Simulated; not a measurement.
# TiRh (P4/mmm): equation of state

How stiff is TiRh in PBEsol, and what volume does it want? The cell is scaled to several volumes.

Program: an electronic-structure code. These are calculated values, not measurements. Logs are shortened: lines on timing, memory, paths and dates and some standing lists are left out, and cuts for length are marked.

## (1) The structure

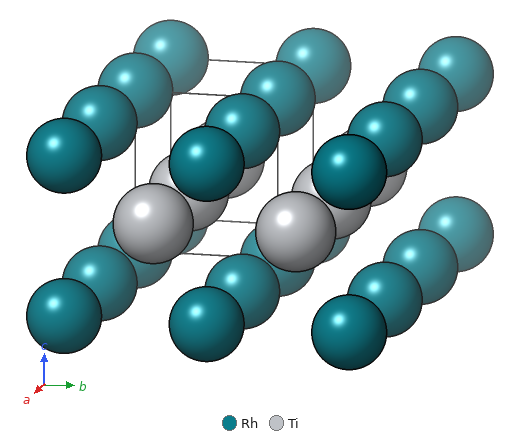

The structure, seen slightly off an axis (rhodium blue, titanium light grey).

## (2) Equation of state, PBEsol

Potentials or basis: all-electron LAPW, scalar-relativistic.

No new run: the results of the series are fitted here.

What came out:

| Property | Result |
| --- | --- |
| Equilibrium volume | 14.44 Å³/atom |
| Bulk modulus at fixed shape and positions | 209 GPa |
| Pressure derivative of the bulk modulus | 4.4 |

Energy against volume, from the lowest point:
```
volume (Å³/atom)  energy (meV/atom)
          14.057               6.77
          14.356               0.00
          14.656               1.60
          14.955              10.69
          15.254              26.47
          15.553              48.23
          15.852              75.33
```

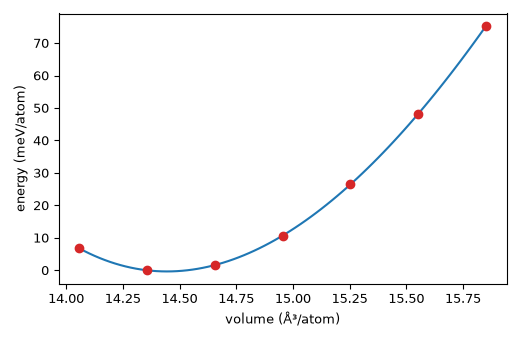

E(V) and its fit.

Caveat: the cell was scaled at fixed shape and fractional positions, which overstates the stiffness of a crystal with free parameters, most of all of layers and chains.

Timing: the PBEsol equation of state behind this (2 atoms in its input) took 2.7 min on one thread of Arm Neoverse V2. The host was shared, and the program was a development build.
